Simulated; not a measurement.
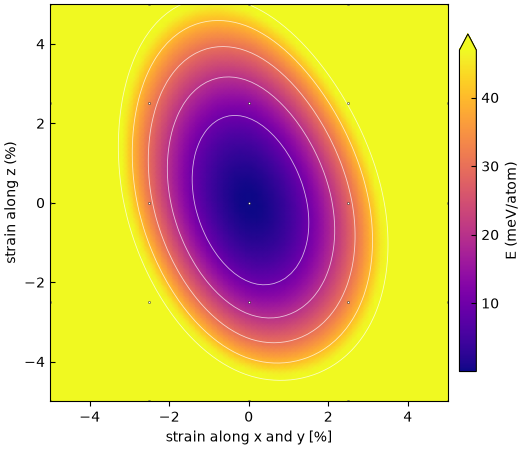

Si₂W (I4/mmm, No. 139; 3 atoms in the cell). 
- The cell is strained homogeneously, by one strain along x and y and another along z, with fractional coordinates fixed (x along [1 0 0], z along [0 0 1] of the conventional cell).
- The first coordinate is: strain along x and y; the second: strain along z.
- Grid: 5 × 5 points.
- All energies are given in meV/atom relative to the lowest grid point.
- The calculation used DFT PBEsol, scalar-relativistic, plane waves, PAW. Settings: cutoff 420 eV, k-mesh 20×20×20, gaussian smearing 0.15 eV, no spin polarisation.

Drawn: a smooth colour map with a few white contour lines, dots at the grid points, one colour for all values above the top of the scale. Between grid points the surface is interpolated.

Q: Estimate the clamped-ion elastic constants that this map fixes.

A: With the cell volume of 40.1 Å³, the curvatures of the interpolated surface at its minimum give C₁₁ + C₂₂ + 2C₁₂ ≈ 1100 GPa, C₃₃ ≈ 560 GPa and C₁₃ + C₂₃ ≈ 210 GPa (clamped ions, Cartesian axes of the cell). A stretch of 1 % along z with free sides (kept equal in x and y) would change the in-plane lengths by about −0.18 %.
